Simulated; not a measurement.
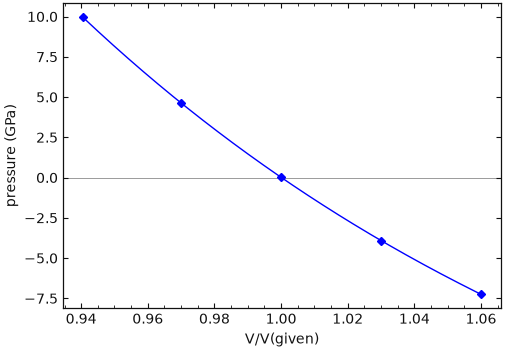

Plotted: pressure against V/V(given).

Calculation: periodic Kohn-Sham DFT of a crystal at fixed atoms, scaled to the stated factor times the given cell; pressure positive in compression, energy less spherical unpolarised free atoms. Level: PBE.

For which of these solids was it computed?
A. Ga, Cmcm (No. 63), 18.7 Å³/atom
B. YbN, Fm-3m (No. 225), 13.8 Å³/atom
C. HfB₂, P6/mmm (No. 191), 9.9 Å³/atom

Answer. B, YbN: pressure from −7.2 GPa to 10.0 GPa. The others give: HfB₂, pressure from −11.9 GPa to 12.6 GPa; Ga, pressure from −1.135 GPa to 5.568 GPa.

For Ga, limits of the calculation: no gap: field gradients move with the k mesh; the atomic fractions, and in a volume scan the shape, are frozen while scaling, which makes layered, chain and framework solids too stiff.

For HfB₂, limits of the calculation: field gradient without spin-orbit coupling on heavy atoms; no gap: field gradients move with the k mesh; no spin-orbit coupling on heavy atoms; the atomic fractions, and in a volume scan the shape, are frozen while scaling, which makes layered, chain and framework solids too stiff.

For YbN, limits of the calculation: no spin-orbit coupling on heavy atoms; open f shell, the state may not be the lowest.

Cost: 21 timed runs behind this (inputs of 2 to 3 atoms) took 4 to 21 s of wall time each (median 6 s), on one thread of Arm Neoverse V2 or Intel Xeon Platinum 8488C (Sapphire Rapids). Launch command of the longest: `dft run input.yaml --threads 1 --pin off --max-ram 3072MiB --backend cpu --events-out ev --progress --plain --runs-dir out`. The hosts were shared with other jobs. The program was a development build.
